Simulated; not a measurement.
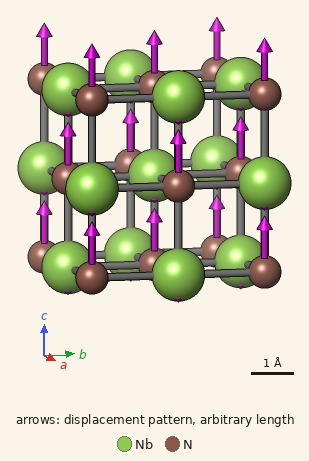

The lowest optical mode of a crystal of NbN relaxed at 16 GPa, space group Fm-3m (No. 225), at the zone centre. The purple arrows give the relative displacements of the atoms. The picture is a ball-and-stick view of the conventional cell (4 times the calculation's cell), seen slightly off an axis. Lengths and directions refer to the drawn axes.

Method: DFT PBEsol, scalar-relativistic, plane waves, PAW. Settings: plane-wave cutoff 420 eV; k-point mesh 16 × 16 × 16; occupations fermi dirac; smearing width 0.15 eV; target pressure 16 GPa; no spin polarisation.

The frequencies depend somewhat on the k-mesh and the smearing.

Question: Is the structure stable against all modes at this point?

Answer: Yes: this softest mode has a real frequency, and so have all others here. That speaks for this wave vector alone: the rest of the zone wasn't checked in this run. This is the T₁u mode (triply degenerate; one member of the set is drawn) at 461 cm⁻¹, the only optical level, infrared-active by symmetry. The N sublattice moves against the Nb sublattice, along c; it stretches the shortest N–Nb bonds (2.16 Å); the kinetic energy is shared as N 87 %, Nb 13 %. The crystal is a metal, so free carriers screen the infrared response.

The PBEsol phonon run behind this needed 32 s of wall time on one thread of Arm Neoverse V1, with a peak memory of 0.57 GiB. Launch command: `dft run input.yaml --threads 1 --pin off --max-ram 3072MiB --backend cpu --events-out ev --progress --plain --runs-dir out`. The host was shared, and the program was a development build.
